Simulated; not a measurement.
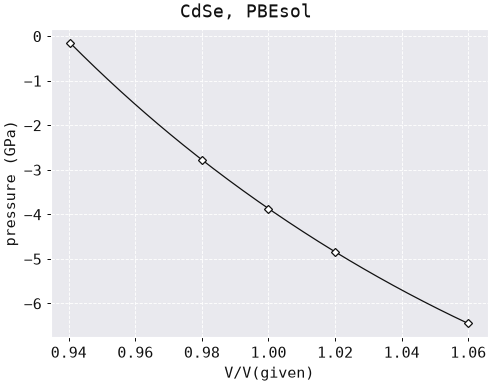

The plot gives the computed pressure against V/V(given) for CdSe, space group Fm-3m (No. 225).

Structure:
```
CELL_PARAMETERS angstrom
0.00000 2.87396 2.87396
2.87396 0.00000 2.87396
2.87396 2.87396 0.00000
ATOMIC_POSITIONS crystal
Cd 0.00000 0.00000 0.00000
Se 0.50000 0.50000 0.50000
```

Calculation: periodic Kohn-Sham DFT of a crystal at fixed atoms, scaled to the stated factor times the given cell; pressure positive in compression. Level: PBEsol.

- method: frozen-core PAW
- relativity: scalar
- k mesh: 11×11×11
- occupations: Fermi–Dirac
- smearing width: 0.05 eV
- wave cutoff: 420 eV
- PAW set: soft_2

V(given) is 23.74 Å³/atom.

Question: Read off the course of the pressure.

Answer: It falls from −0.155 GPa at V/V(given) 0.941 to −6.449 GPa at 1.060.

Limits of the calculation: PAW files made with PBE; the volumes run don't bracket the minimum of the energy, so any equilibrium value is extrapolated.

The computed values:

```tsv
V/V(given)	pressure (GPa)
0.941	-0.155
0.980	-2.772
1.000	-3.868
1.020	-4.839
1.060	-6.449
```

Time and hardware: 5 timed runs behind this (inputs of 2 atoms) needed 3.2 to 12 s of wall time each (median 3.4 s), on one thread (processor not recorded). The program was a development build.
